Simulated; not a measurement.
## Run report: CoPdO$_{2}$, single-point calculation (part 2 of 2)

CoPdO$_{2}$ (R-3m, 8 atoms in the cell); DFT, PBE, plane waves, PAW, Ueff = 3.3 eV on Co d, spin-polarised; cutoff 300 eV, 6×6×6 k-mesh, Gaussian smearing of 0.05 eV, collinear spins. The structure derives from a Materials Project entry. The settings are looser than a standard set-up, so the numbers are not reference values.

Geometry of the input (Å; fractional positions):
```
1.4288  -0.8249  11.8454
0.0000  1.6498  11.8454
-1.4288  -0.8249  11.8454
Co 0.2500  0.2500  0.2500
Pd 0.0000  0.0000  0.0000
O  0.4438  0.4438  0.4438
O  0.0562  0.0562  0.0562
Co 0.7500  0.7500  0.7500
Pd 0.5000  0.5000  0.5000
O  0.9438  0.9438  0.9438
O  0.5562  0.5562  0.5562
```

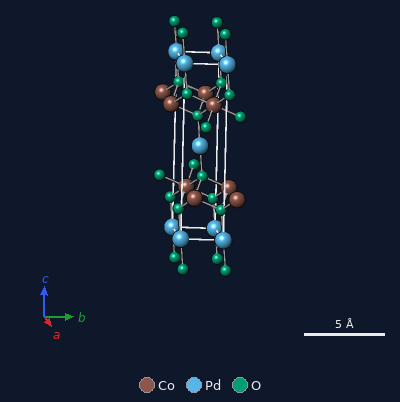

Fig. 1: The input geometry (ball-and-stick view of the reduced cell, seen slightly off an axis; bonded neighbours outside the cell are drawn too).

## Output, continued
```
SCF iter   1: F=—  HF=-26468.375604 eV  |F-HF|=—  |Δ(HF+E_count)|=         —  Δρ=4.03e-1 (↑1.70e-1 ↓4.03e-1)  dr2=3.39e2  dr2_m=2.26e1  M=4.451 μB ∫|m|=4.465 μB  β_m=0.30  ethr=3.10e-3  ⟨swp⟩=5.5  Hψ=48040  notcnv=0  defer=2
preconditioner: auto → Kerker (q_TF=auto, 2.781 Å⁻¹)  [metal: Δε(μ)=0.002 eV  Ē_g=13.984 eV  σ=0.050 eV  W_gap=0.02  n_scr=34 (ndim 8)  ℏωp=31.9 eV  f_vac=0.001  D(μ)=12.42/eV (n_scr^D=210)]
spin=Collinear: Kerker preconditioning applied to the charge; magnetization (m = ρ↑ − ρ↓) channel mixes plain (no charge-response kernel on spin).
SCF iter   2: F=—  HF=-26459.505531 eV  |F-HF|=—  |Δ(HF+E_count)|=    8.87e0  Δρ=2.45e-1 (↑1.01e-1 ↓2.45e-1)  dr2=7.14e1  dr2_m=6.34e0  M=6.307 μB ∫|m|=6.352 μB  β_m=0.25  ethr=3.10e-3  ⟨swp⟩=3.0  Hψ=31602  notcnv=0  defer=1828
SCF iter   3: F=—  HF=-26454.118854 eV  |F-HF|=—  |Δ(HF+E_count)|=    5.39e0  Δρ=8.37e-2 (↑6.76e-2 ↓8.37e-2)  dr2=2.95e0  dr2_m=2.94e0  M=4.182 μB ∫|m|=4.373 μB  β_m=0.63  ethr=3.10e-3  ⟨swp⟩=2.3  Hψ=28828  notcnv=0  defer=1784
SCF iter   4: F=—  HF=-26454.720278 eV  |F-HF|=—  |Δ(HF+E_count)|=   6.01e-1  Δρ=7.05e-2 (↑4.70e-2 ↓7.05e-2)  dr2=3.73e0  dr2_m=2.12e0  M=3.001 μB ∫|m|=3.400 μB  β_m=0.38  ethr=3.10e-3  ⟨swp⟩=2.3  Hψ=24326  notcnv=0  defer=1946
SCF iter   5: F=—  HF=-26455.756674 eV  |F-HF|=—  |Δ(HF+E_count)|=    1.04e0  Δρ=6.74e-2 (↑6.74e-2 ↓5.58e-2)  dr2=2.28e-1  dr2_m=2.72e0  M=1.217 μB ∫|m|=2.700 μB  β_m=0.91  ethr=3.10e-3  ⟨swp⟩=2.0  Hψ=14204  notcnv=0  defer=1946
SCF iter   6: F=—  HF=-26456.543150 eV  |F-HF|=—  |Δ(HF+E_count)|=         —  Δρ=7.48e-2 (↑4.74e-2 ↓7.48e-2)  dr2=1.14e0  dr2_m=2.73e0  M=0.229 μB ∫|m|=2.239 μB  β_m=0.91  ethr=2.43e-4  ⟨swp⟩=2.0  Hψ=27743  notcnv=0  defer=1994
Mixer restart at iter 6: flushing history
SCF iter   7: F=—  HF=-26458.021888 eV  |F-HF|=—  |Δ(HF+E_count)|=    1.48e0  Δρ=8.32e-2 (↑8.32e-2 ↓2.51e-2)  dr2=7.29e0  dr2_m=7.35e-1  M=0.111 μB ∫|m|=1.238 μB  β_m=0.95  ethr=2.43e-4  ⟨swp⟩=3.0  Hψ=26206  notcnv=0  defer=2000
SCF iter   8: F=—  HF=-26459.659522 eV  |F-HF|=—  |Δ(HF+E_count)|=    1.64e0  Δρ=1.02e-1 (↑1.02e-1 ↓1.01e-1)  dr2=2.59e1  dr2_m=2.22e-2  M=0.258 μB ∫|m|=1.406 μB  β_m=0.66  ethr=2.43e-4  ⟨swp⟩=4.0  Hψ=36536  notcnv=0  defer=2000  recentre
SCF iter   9: F=—  HF=-26457.582002 eV  |F-HF|=—  |Δ(HF+E_count)|=    2.08e0  Δρ=1.88e-2 (↑1.88e-2 ↓2.85e-3)  dr2=2.06e-1  dr2_m=7.74e-2  M=-0.064 μB ∫|m|=0.744 μB  β_m=0.71  ethr=2.43e-4  ⟨swp⟩=3.0  Hψ=31060  notcnv=0  defer=2000
SCF iter  10: F=—  HF=-26457.617100 eV  |F-HF|=—  |Δ(HF+E_count)|=   3.51e-2  Δρ=5.78e-3 (↑2.84e-3 ↓5.78e-3)  dr2=2.76e-2  dr2_m=7.88e-3  M=-0.088 μB ∫|m|=0.389 μB  β_m=0.73  ethr=2.19e-4  ⟨swp⟩=2.0  Hψ=20124  notcnv=0  defer=2006
SCF iter  11: F=—  HF=-26457.625316 eV  |F-HF|=—  |Δ(HF+E_count)|=   8.22e-3  Δρ=4.61e-3 (↑4.61e-3 ↓3.10e-3)  dr2=2.14e-2  dr2_m=3.34e-3  M=-0.093 μB ∫|m|=0.177 μB  β_m=0.76  ethr=2.93e-5  ⟨swp⟩=2.1  Hψ=19092  notcnv=0  defer=2006
SCF iter  12: F=—  HF=-26457.625953 eV  |F-HF|=—  |Δ(HF+E_count)|=   6.37e-4  Δρ=2.97e-3 (↑2.97e-3 ↓2.01e-3)  dr2=1.14e-2  dr2_m=8.53e-4  M=-0.090 μB ∫|m|=0.121 μB  β_m=0.67  ethr=2.27e-5  ⟨swp⟩=2.0  Hψ=16095  notcnv=0  defer=2006
SCF iter  13: F=—  HF=-26457.625193 eV  |F-HF|=—  |Δ(HF+E_count)|=   7.61e-4  Δρ=1.42e-3 (↑1.42e-3 ↓8.59e-4)  dr2=2.19e-3  dr2_m=2.54e-4  M=-0.088 μB ∫|m|=0.114 μB  β_m=0.83  ethr=1.21e-5  ⟨swp⟩=2.0  Hψ=14326  notcnv=0  defer=2006
an SCF from ferromagnetic starting moments (3.00, 2.00, 0.00, 0.00, 3.00, 2.00, 0.00, 0.00 Bohr magnetons, atom by atom) was given up at its iteration 13, no further under the state that the run had reached than its residuals left open, since its moments had collapsed: that state stands; the SCF set out from the atoms and, under a Hubbard term, can stand on another filling of the shells than the run's state, so that by this SCF it is not known whether that order lies lower
Symmetry: 12 space group operations
k-points: 40 of 216
Initial density: read from a saved state, or passed on in memory by an earlier SCF of this step, an earlier step, the calling program or the single point that the run made first
Starting moments: Σ|m| = 10 μB on 4 of 8 sites; this step starts from the density that it was given
iter 1 solved again at ethr=2.92e-12 eV; its pass at ethr=1.06e-6 eV (dr2=2.74e-9 eV) is discarded
SCF iter   1: F=—  HF=-26457.625148 eV  |F-HF|=—  |Δ(HF+E_count)|=         —  Δρ=5.73e-7 (↑5.73e-7 ↓2.49e-7)  dr2=8.07e-10  dr2_m=5.55e-11  M=0.068 μB ∫|m|=0.082 μB  ethr=2.92e-12  ⟨swp⟩=1.0  Hψ=47744  notcnv=0
preconditioner: auto → Kerker (q_TF=auto, 2.781 Å⁻¹)  [metal: Δε(μ)=0.041 eV  Ē_g=13.503 eV  σ=0.050 eV  W_gap=0.39  n_scr=34 (ndim 8)  ℏωp=31.9 eV  f_vac=0.010  D(μ)=2.87/eV (n_scr^D=8)]
spin=Collinear: Kerker preconditioning applied to the charge; magnetization (m = ρ↑ − ρ↓) channel mixes plain (no charge-response kernel on spin).
SCF iter   2: F=—  HF=-26457.626293 eV  |F-HF|=—  |Δ(HF+E_count)|=   1.14e-3  Δρ=8.03e-3 (↑8.02e-3 ↓8.03e-3)  dr2=1.88e-1  dr2_m=8.11e-4  M=0.068 μB ∫|m|=0.287 μB  ethr=1.06e-6  ⟨swp⟩=1.0  Hψ=18110  notcnv=0
SCF iter   3: F=—  HF=-26457.625149 eV  |F-HF|=—  |Δ(HF+E_count)|=   1.14e-3  Δρ=3.66e-4 (↑3.66e-4 ↓3.66e-4)  dr2=3.86e-4  dr2_m=1.22e-6  M=0.068 μB ∫|m|=0.090 μB  ethr=1.06e-6  ⟨swp⟩=1.0  Hψ=11416  notcnv=0
SCF iter   4: F=—  HF=-26457.625148 eV  |F-HF|=—  |Δ(HF+E_count)|=   5.94e-7  Δρ=1.76e-5 (↑1.76e-5 ↓1.76e-5)  dr2=1.33e-6  dr2_m=4.93e-9  M=0.068 μB ∫|m|=0.082 μB  ethr=4.85e-7  ⟨swp⟩=1.0  Hψ=10870  notcnv=0
an SCF along what the orbitals of the run's state read of its open shells (or to have them read: on a GPU, or by another smearing), with 12 of the crystal's symmetry operations given up (40 k-points in place of 32), reached no lower state that the run goes on to. This is no proof of a minimum
SCF converged after 29 iterations
Magnetization: 0.0678 μB (47.0339 up, 46.9661 down)
Absolute magnetization: 0.0806 μB (∫|ρ↑−ρ↓|, with the PAW one-centre terms)
Spin contamination: 0.0000 ħ² per cell (⟨S²⟩ above its minimum at these occupations)
Per-site moments (μB) at R_I (Å): [(-0.0013395006217162048, 0.787951421231528), (0.03161969502433868, 0.8244020783512904), (-0.00014850204447188796, 0.7879514212315281), (-0.00014850204447188563, 0.7879514212315273), (-0.0013395006217162043, 0.7879514212315273), (0.03161969502433868, 0.8244020783512904), (-0.00014850204447190027, 0.787951421231528), (-0.00014850204447186744, 0.787951421231528)]
Free energy (F): -26457.625148 eV
Harris-Foulkes:  -26457.625148 eV  (|F-HF|=6.26e-10)
Internal energy: -26457.621561 eV  (E = F + TS)
E sigma→0 (E₀):  -26457.623355 eV
Entropy (-TS):   -0.003587 eV (-0.448 meV/atom)
Fermi energy:    13.865243 eV
--- Per-component energies (eV) ---
  E_band       = -1042.886135
  E_kinetic    = 2643.452905
  E_local      = -12141.988472  (includes V_loc(G=0)·N_el)
  E_nonlocal   = 1551.032996
  E_hartree    = 4973.776414
  E_xc         = -949.410210
  E_vxc        = -1208.865404  (∫ρ·V_xc dr)
  E_hubbard    = 3.323791  (on-site DFT+U / exact-exchange correction)
  E_vhub       = -17.716975  (the Hubbard potential's part of the band-sum identity)
  E_paw        = -11178.928162  (= ΣΔE_a)
  E_vpaw       = -1816.395707  (= ΣTr[D̂ρ^β])
  E_aug_tail   = 0.043217  (compensation charges beyond the density's cutoff)
  E_ewald      = -11358.924040
  E_smearing   = -0.003587  (= −TS)
  E_closure    = -0.000000  (closes the sum)
  Σ components = -26457.625148   (vs F -26457.625148, Δ=0.00e0)
--- Forces (eV/Å), atoms counted from 1 ---
  atom   1  Co    -0.00000000     0.00000000     0.00000000
  atom   2  Pd     0.00000000     0.00000000    -0.00000000
  atom   3  O     -0.00000000    -0.00000000    -0.00552394
  atom   4  O      0.00000000     0.00000000     0.00552394
  atom   5  Co    -0.00000000     0.00000000     0.00000000
  atom   6  Pd     0.00000000    -0.00000000    -0.00000000
  atom   7  O     -0.00000000    -0.00000000    -0.00552394
  atom   8  O      0.00000000     0.00000000     0.00552394
  max |Σ_I F_I| component: 1.85e-17 eV/Å
--- Stress (GPa, compression-positive) ---
       -0.937193       0.000000       0.000000
        0.000000      -0.937193      -0.000000
        0.000000      -0.000000      -0.091295
  P = ⅓ Tr σ = -0.6552 GPa (-6.552 kbar)
--- Band table (eV; the first three rows and the last of 64) ---
  k-point 0 ↑: bands = ["-81.2090", "-81.1988", "-70.3355", "-70.3351", "-44.5241", "-44.5241", "-44.5209", "-44.5209", "-44.4402", "-44.4358", "-36.3882", "-36.3856", "-35.7408", "-35.7408", "-35.7390", "-35.7390", "-6.4243", "-6.2588", "-4.8195", "-4.5566", "5.7645", "6.9009", "8.4521", "8.4521", "8.5960", "8.5960", "8.7402", "9.2789", "9.3806", "10.6644", "11.0244", "11.0244", "11.3925", "11.3925", "11.5234", "11.5234", "11.7346", "11.7346", "11.7528", "11.7528", "11.7617", "11.7617", "12.1484", "12.6665", "12.7859", "12.7859", "13.5833", "13.5833", "16.3974", "16.3974", "16.6252", "16.6252", "17.2447", "18.5131", "19.6742", "20.8187", "23.7282", "23.7594", "26.7338", "26.7371", "31.5120", "31.6247", "32.1319"]
  k-point 1 ↑: bands = ["-81.2025", "-81.1999", "-70.3302", "-70.3300", "-44.5418", "-44.5403", "-44.5262", "-44.5257", "-44.4366", "-44.4322", "-36.3812", "-36.3791", "-35.7920", "-35.7911", "-35.7523", "-35.7520", "-6.1286", "-5.9624", "-4.7745", "-4.5265", "6.1156", "7.2434", "7.5476", "7.8274", "8.6748", "8.8071", "9.3301", "9.5337", "9.6314", "10.3545", "10.4118", "10.4390", "10.6465", "11.1222", "11.5173", "11.5308", "11.7337", "11.7449", "11.8466", "12.1524", "12.1897", "12.2157", "12.2312", "12.4966", "12.7488", "12.8529", "13.2943", "13.5397", "15.7727", "15.9976", "16.2920", "16.5140", "17.6686", "18.5809", "21.0676", "22.0125", "24.4692", "25.0116", "27.2782", "27.8681", "29.4980", "29.8475", "30.0387"]
  k-point 2 ↑: bands = ["-81.2003", "-81.1992", "-70.3197", "-70.3197", "-44.5768", "-44.5765", "-44.5349", "-44.5332", "-44.4294", "-44.4287", "-36.3680", "-36.3677", "-35.8941", "-35.8938", "-35.7779", "-35.7769", "-5.4479", "-5.2723", "-4.7243", "-4.5055", "6.5902", "6.8134", "7.2481", "7.6461", "8.3819", "8.4940", "9.0450", "9.1935", "9.3969", "9.8406", "10.1026", "10.2006", "10.3925", "10.4012", "11.4195", "11.6453", "11.8856", "11.9894", "12.0522", "12.0874", "12.5582", "12.7439", "12.8234", "13.1592", "13.2243", "13.2427", "13.3761", "13.4735", "15.4239", "15.4277", "16.3027", "16.4156", "18.2573", "18.3280", "23.5762", "23.8166", "24.8547", "25.8150", "27.1257", "27.1569", "27.8818", "28.1074", "28.8480"]
  k-point 31 ↓: bands = ["-81.2045", "-81.2045", "-70.3058", "-70.3058", "-44.5235", "-44.5235", "-44.5235", "-44.5235", "-44.4403", "-44.4403", "-36.3758", "-36.3758", "-35.6995", "-35.6995", "-35.6995", "-35.6995", "-6.3484", "-6.3484", "-4.6828", "-4.6828", "6.2116", "6.2116", "8.5210", "8.5210", "8.5210", "8.5210", "9.2862", "9.2862", "9.7683", "9.7683", "11.2697", "11.2697", "11.2697", "11.2697", "11.5268", "11.5268", "11.5268", "11.5268", "11.7857", "11.7857", "11.7857", "11.7857", "12.5126", "12.5126", "13.2381", "13.2381", "13.2381", "13.2381", "16.5298", "16.5298", "16.5298", "16.5298", "17.7242", "17.7242", "20.4645", "20.4645", "23.6367", "23.6367", "26.8025", "26.8025", "31.5584", "31.5584", "32.3149"]
Occupation matrices written to [file]
--- Löwdin populations: 8 sites ---
  site symbol       q [e]    m [muB]
     0     Co     15.9552    -0.0014
     1     Pd     17.0263     0.0362
     2      O      6.7834    -0.0001
     3      O      6.7834    -0.0001
     4     Co     15.9552    -0.0014
     5     Pd     17.0263     0.0362
     6      O      6.7834    -0.0001
     7      O      6.7834    -0.0001
  spilling = 0.009609 (of n_electrons = 94.000000)
--- Occupation matrices: 2 shells (run DFT+U table (all-electron-ortho-atomic); ε = 3.96e-4) ---
  Co0 d_3D: site group D3d (-3m)
  Co0 d_3D up     Tr n = 3.6909  λ = 0.366 0.366 0.985 0.985 0.989  [2× xz 0.32 Eg(1.00) | 2× x2-y2 0.32 Eg(1.00) | z2 1.00 A1g(1.00)]
  Co0 d_3D dn     Tr n = 3.6923  λ = 0.366 0.366 0.985 0.985 0.989  [2× xz 0.32 Eg(1.00) | 2× x2-y2 0.32 Eg(1.00) | z2 1.00 A1g(1.00)]
  Co4 d_3D: site group D3d (-3m)
  Co4 d_3D up     Tr n = 3.6909  λ = 0.366 0.366 0.985 0.985 0.989  [2× xz 0.32 Eg(1.00) | 2× x2-y2 0.32 Eg(1.00) | z2 1.00 A1g(1.00)]
  Co4 d_3D dn     Tr n = 3.6923  λ = 0.366 0.366 0.985 0.985 0.989  [2× xz 0.32 Eg(1.00) | 2× x2-y2 0.32 Eg(1.00) | z2 1.00 A1g(1.00)]
  Tr n, λ and their labels are of the run-group-symmetrised matrices; stabiliser: 24 of 48 elements of G0×{1,Θ} (closed), max defect 5.3e-15 at τ = 8.4e-5
```

## File populations.tsv
```
# site	symbol	l	j	q_up	q_dn
# orbitals = lowdin
# n_electrons = 94.000000
# spilling = 0.009609
# projection_atom_Co: [Ne] 3s2 3p6 3d7 4s2
# projection_atom_Pd: [Ar 3d10] 4s2 4p6 4d10
# projection_atom_O: [He] 2s2 2p4
0	Co	0_3S	-	0.994223	0.994223
0	Co	0_4S	-	0.245162	0.245205
0	Co	1_3P	-	2.998725	2.998726
0	Co	2_3D	-	3.738790	3.740176
1	Pd	0_4S	-	0.998150	0.998154
1	Pd	1_4P	-	2.998472	2.998471
1	Pd	2_4D	-	4.534613	4.498410
2	O	0_2S	-	0.903893	0.903889
2	O	1_2P	-	2.487755	2.487894
3	O	0_2S	-	0.903893	0.903889
3	O	1_2P	-	2.487755	2.487894
4	Co	0_3S	-	0.994223	0.994223
4	Co	0_4S	-	0.245162	0.245205
4	Co	1_3P	-	2.998725	2.998726
4	Co	2_3D	-	3.738790	3.740176
5	Pd	0_4S	-	0.998150	0.998154
5	Pd	1_4P	-	2.998472	2.998471
5	Pd	2_4D	-	4.534613	4.498410
6	O	0_2S	-	0.903893	0.903889
6	O	1_2P	-	2.487755	2.487894
7	O	0_2S	-	0.903893	0.903889
7	O	1_2P	-	2.487755	2.487894
```

## Summary

```json
{"quantity": "outcome", "value": "converged"}
{"quantity": "space group (tolerance 0.01 Å)", "value": "R-3m (166)"}
{"quantity": "electrons treated", "value": "94"}
{"quantity": "free energy", "value": "−26457.6251 eV"}
{"quantity": "Fermi energy", "value": "13.865 eV"}
{"quantity": "gap on the k-point mesh", "value": "none (metallic)"}
{"quantity": "net moment of the cell", "value": "0.07 μB"}
{"quantity": "integrated absolute moment", "value": "0.08 μB"}
{"quantity": "pressure", "value": "−0.66 GPa"}
{"quantity": "largest force (length of the vector)", "value": "0.006 eV/Å"}
{"quantity": "wall time", "value": "3.9 min"}
{"quantity": "peak memory", "value": "1.2 GiB"}
```

## Notes

Settings noted for this run: ferromagnetic, larger cell. These settings are looser than, or depart from, a standard set-up, so the numbers are not reference values for this system. The program warns: the cutoff is below the recommended one.

Hardware: one thread of Arm Neoverse V1. The host was shared with other jobs. The program was a development build.
